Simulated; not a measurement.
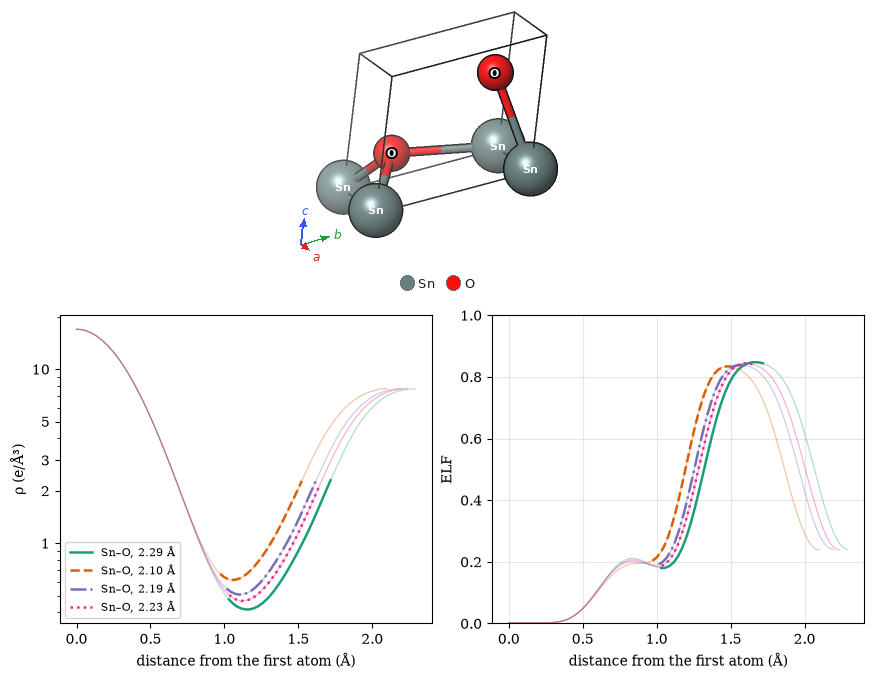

Figure 1: SnO2. Valence pseudo-density and ELF along straight lines between neighbouring atoms. Thin, pale parts lie inside the atomic spheres. The structure is drawn too.

Space group P1; a structure from a database of computed crystals, not necessarily the ambient phase; changed on purpose from its base cell (atoms moved at random by about 0.05 A); not relaxed (largest force 1.2 eV/Å).

All numbers below come from Kohn-Sham DFT of a periodic cell, PBE, built-in PAW.

The density is the valence pseudo-density of a PAW calculation; it isn't the true density close to the nuclei.

### What can be read from the curves?

Sn–O (2.29 Å): the density is about 0.42 e/Å³ at the midpoint; the ELF peaks at about 0.85 in the valence shell of O, 0.6 Å from its nucleus, and is about 0.20 at the midpoint: no shared electron pair shows on this line.
Sn–O (2.10 Å): ρ is about 0.62 e/Å³ halfway; the ELF peaks at about 0.85 in the valence shell of O, 0.6 Å from its nucleus, and is about 0.25 at the midpoint: no localised pair shows between them.
Sn–O (2.19 Å): ρ is about 0.51 e/Å³ halfway; the ELF peaks at about 0.85 in the valence shell of O, 0.6 Å from its nucleus, and is about 0.25 at the midpoint; no localised pair shows between them.
Sn–O (2.23 Å): ρ is about 0.47 e/Å³ halfway; the ELF peaks at about 0.85 in the valence shell of O, 0.6 Å from its nucleus, and is about 0.25 at the midpoint (no shared electron pair shows on this line).

Timing: the PBE single point behind this (3 atoms in its input) took 16 s of wall time on 2 threads of Intel Xeon Platinum 8259CL (Skylake/Cascade Lake), with a peak memory of 0.57 GiB. The command was `dft run input.yaml --threads 2 --pin off --max-ram 5120MiB --backend cpu --events-out ev --progress --plain --runs-dir out`. The host was shared, and the program was a development build.
